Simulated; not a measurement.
**Ba₂HfO₄: density, localisation and related maps**

The calculation's input:

```
crystal:
  lattice:
    - [-2.0737995748, 2.0737995748, 6.6655201051]
    - [2.0737995748, -2.0737995748, 6.6655201051]
    - [2.0737995748, 2.0737995748, -6.6655201051]
  atoms:
    - { symbol: Ba, position: [0.3526463845, 0.3526463845, 0.0] }
    - { symbol: Ba, position: [0.6473536155, 0.6473536155, 0.0] }
    - { symbol: Hf, position: [0.0, 0.0, 0.0] }
    - { symbol: O, position: [0.5, 0.0, 0.5] }
    - { symbol: O, position: [0.0, 0.5, 0.5] }
    - { symbol: O, position: [0.1573764555, 0.1573764555, 0.0] }
    - { symbol: O, position: [0.8426235445, 0.8426235445, 0.0] }
basis:
  ecutwfc: 420
kpoints:
  mp_grid: { grid: [8, 8, 8] }
hamiltonian:
  xc: pbesol
scf:
  occupations: { method: gaussian, width: 0.05 }
output:
  forces: true
  stress: true
  eigenvalues: true
  write_density: true
  write_potential: true
  elf: true
  volumetric_format: npy
```

Command:

```sh
dft run input.yaml --threads 2 --pin off --max-ram 5120MiB --backend cpu --events-out ev --progress --plain --runs-dir out
```

Below, planes, directions and counts refer to the conventional cell (a = 4.15 Å, b = 4.15 Å, c = 13.33 Å, α = 90.00°, β = 90.00°, γ = 90.00°).

Space group I4/mmm; a cell that goes back to a database of computed crystals (as listed there, or changed since), not necessarily the ambient phase.

The calculation used DFT PBEsol, scalar-relativistic, plane waves, PAW.

In a PAW calculation such maps are meaningful between the atoms, not at the nuclei.

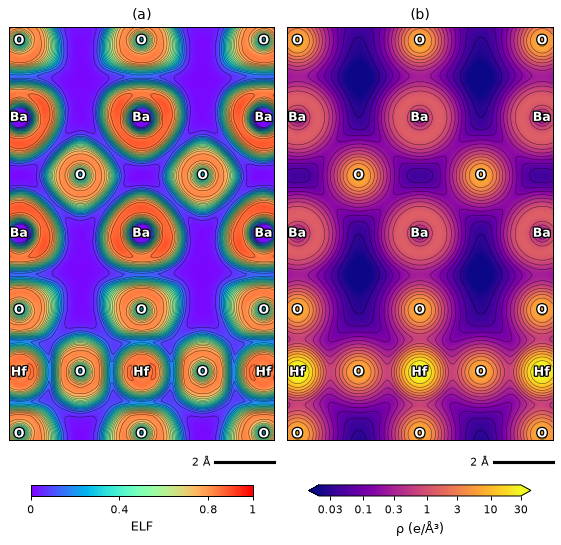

Figure 1. (a) ELF; (b) valence pseudo-density on the (100) plane of the conventional cell.

What does the map show?

Atoms in the plane: Ba, Hf and O. Hf–O (2.07 Å): the density is about 0.79 e/Å³ at the midpoint; the ELF peaks at about 0.85 in the valence shell of O, 0.6 Å from its nucleus, and drops to about 0.15 between the two atoms (no localised pair shows between them). Ba–O (2.60 Å): the density is about 0.31 e/Å³ at the midpoint; the ELF is about 0.20 at the midpoint (an ionic contact with no shared pair). Ba–O (2.86 Å): the density is about 0.19 e/Å³ at the midpoint; the ELF is about 0.10 at the midpoint; a largely ionic contact. Between the atoms the lowest density in this plane is 0.02 e/Å³. The features right at Ba and Hf lie inside the PAW spheres, where the map follows smoothed inner orbitals and isn't to be read closely.

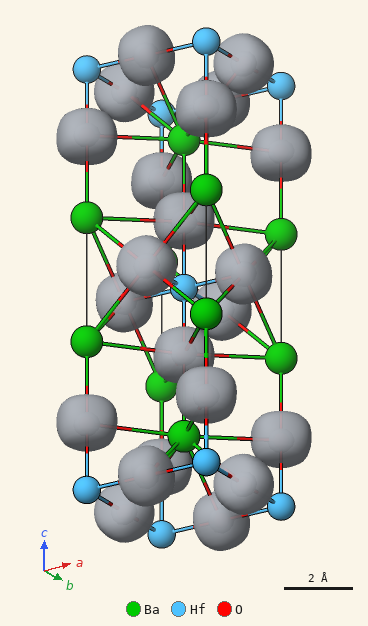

Figure 2. Isosurface of the electron localisation function at 0.7 (grey), seen at an oblique angle. Core shells and regions of very low density are left out. Sticks mark near contacts.

Where are the electrons localised?

The surface consists of eight regions wrapped around O (the valence shell of each), counted in one cell of 14 atoms. Regions shared between cells count once.

Does the calculation give a band gap?

It is gapped, with a Kohn–Sham gap of 3.4 eV at the computed k-points (the band edges may lie off the mesh, which would make the gap smaller).

Cost: the PBEsol single point behind this (7 atoms in its input) took 6.8 s of wall time on 2 threads of Intel Xeon 6975P-C (Granite Rapids), with a peak memory of 0.61 GiB. The host was shared with other jobs. The program was a development build.
